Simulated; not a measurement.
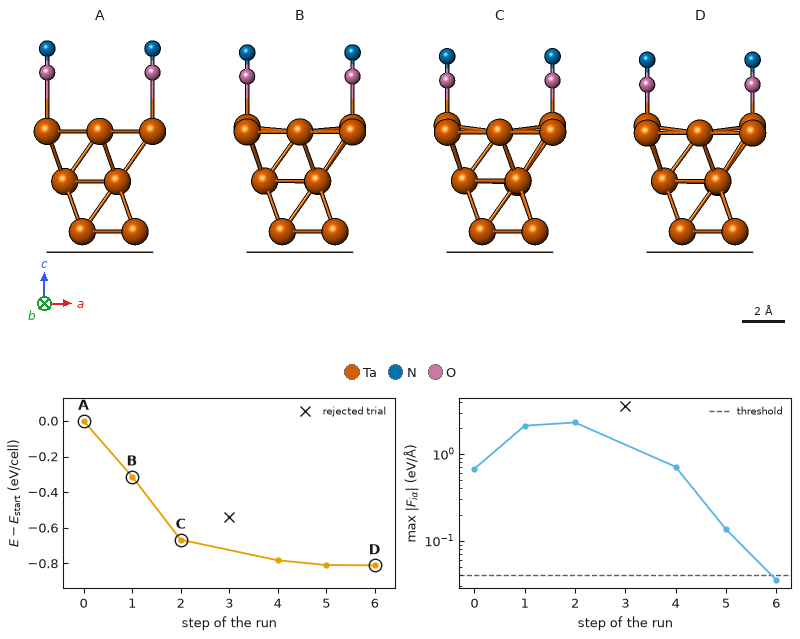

Frames of a constrained relaxation of a slab of composition Ta₁₂NO (cut from the Fm-3m phase), marked on the history of the run. A ball-and-stick model of the cell of the calculation, outlined in the plane, without the vacuum, seen along the b axis.

Case: 1 NO a cell, inverted, over a top Ta site. The slab is the (1 1 1) face of Ta with NO on it. 4 atoms are held fixed.

These are results of an electronic-structure code, DFT PBE+D3(BJ), scalar-relativistic, plane waves, PAW, not measurements.

Input
```yaml
crystal:
  lattice:
    - [5.9136804088, 0.0, 0.0]
    - [-2.9568402044, 5.1213974639, 0.0]
    - [0.0, 0.0, 23.9884998345]
  atoms:
    - { symbol: Ta, position: [0.3333333333, 0.1666666667, 0.3334931344] }
    - { symbol: Ta, position: [0.3333333333, 0.6666666667, 0.3334931344] }
    - { symbol: Ta, position: [0.8333333333, 0.1666666667, 0.3334931344] }
    - { symbol: Ta, position: [0.8333333333, 0.6666666667, 0.3334931344] }
    - { symbol: Ta, position: [0.6666666667, 0.3333333333, 0.4351027597] }
    - { symbol: Ta, position: [0.6666666667, 0.8333333333, 0.4351027597] }
    - { symbol: Ta, position: [0.1666666667, 0.3333333333, 0.4351027597] }
    - { symbol: Ta, position: [0.1666666667, 0.8333333333, 0.4351027597] }
    - { symbol: Ta, position: [0.0, 0.5, 0.5367042741] }
    - { symbol: Ta, position: [0.0, 0.0, 0.5367042741] }
    - { symbol: Ta, position: [0.5, 0.5, 0.5367042741] }
    - { symbol: Ta, position: [0.5, 0.0, 0.5367042741] }
    - { symbol: "N", position: [0.0, 0.5, 0.7042845741], spin: 1.0 }
    - { symbol: O, position: [0.0, 0.5, 0.6559280697] }
basis:
  ecutwfc: 420
kpoints:
  mp_grid: { grid: [4, 4, 1] }
hamiltonian:
  xc: pbe
  dispersion: d3bj
scf:
  occupations: { method: gaussian, width: 0.1 }
output:
  forces: true
  eigenvalues: true
  populations: true
magnetization:
  spin_polarized: true
relax:
  adjacent_minimum: "off"
  f_tol: 0.04
  max_steps: 100
  constraints: [{ sites: [0, 1, 2, 3] }]
efield:
  axis: 3
  dipole_correction: true
  ramp_width: 0.04
```

Command:
```bash
dft run input.yaml --threads 4 --pin off --max-ram 10240MiB --backend cpu --events-out ev --progress --plain --runs-dir out
```

**Describe the path.**

The largest move is that of O14, 0.59 Å along the normal (−c). By element the largest moves are O 0.59 Å, N 0.54 Å, Ta 0.25 Å. The lattice vectors keep their values. Some distances before and after: Ta9–O14 2.860 → 2.019 Å, Ta5–Ta9 2.976 → 3.160 Å, Ta5–Ta11 2.976 → 2.901 Å, N13–O14 1.160 → 1.205 Å. Over 5 accepted moves (6 points after the start) the energy falls by 0.811 eV per cell of the calculation. The largest force component left free by the constraints goes from 0.67 to 0.035 eV/Å. The line search rejected the trial step at point 3 of the run, counted from 0. Cost: 2.5 min on 4 threads of Arm Neoverse V1 (shared host), peak memory 1.9 GiB. From step 0 to 1: Ta9 moves most (0.20 Å), energy −0.312 eV per cell of the calculation. From step 1 to 2: O14 moves most (0.19 Å), energy −0.355 eV per cell of the calculation. From step 2 to 6: O14 moves most (0.20 Å), energy −0.144 eV per cell of the calculation.

```json
{"step": "0", "E − E(0), meV/atom": "0.00", "largest force component, eV/Å": "0.6731", "note": ""}
{"step": "1", "E − E(0), meV/atom": "-22.31", "largest force component, eV/Å": "2.1133", "note": ""}
{"step": "2", "E − E(0), meV/atom": "-47.65", "largest force component, eV/Å": "2.3019", "note": ""}
{"step": "3", "E − E(0), meV/atom": "-38.57", "largest force component, eV/Å": "3.5264", "note": "rejected"}
{"step": "4", "E − E(0), meV/atom": "-55.88", "largest force component, eV/Å": "0.7105", "note": ""}
{"step": "5", "E − E(0), meV/atom": "-57.80", "largest force component, eV/Å": "0.1356", "note": ""}
{"step": "6", "E − E(0), meV/atom": "-57.92", "largest force component, eV/Å": "0.0354", "note": ""}
```

Limits of the set-up: the periodic images lie only 5.9 Å apart, so the values are limited by the cell's size.
